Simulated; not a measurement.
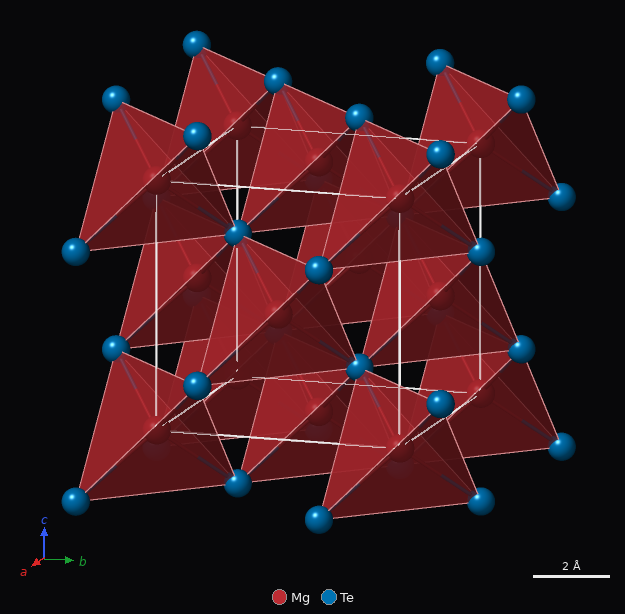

Crystal structure, polyhedral style, seen slightly off an axis. Lines trace the edges of the conventional unit cell. Some neighbours outside the box are added.

MgTe, space group F-43m (No. 216), a = 6.77 Å, b = 6.77 Å, c = 6.77 Å, α = 90.00°, β = 90.00°, γ = 90.00°.

All computed values are from DFT, HSE06, plane waves, PAW. Settings: an energy cutoff of 420 eV, k-points about 0.27 Å⁻¹ apart, no spin polarisation.

Metal, semiconductor or insulator?

A semiconductor at this level, with a gap of 2.64 eV, direct.

State the hydrostatic pressure.

The computed pressure is -3.8 GPa (stretched: it would shrink).

Provenance: a structure listed in the Materials Project. The cell was then strained or its atoms displaced on purpose. A calculation with the program used it as input.

Run time: the HSE06 single point behind this (2 atoms in its input) took 33 s of wall time on 4 threads of Arm Neoverse V2, with a peak memory of 1.8 GiB. The host was shared, so the time is rough. The program was a development build.
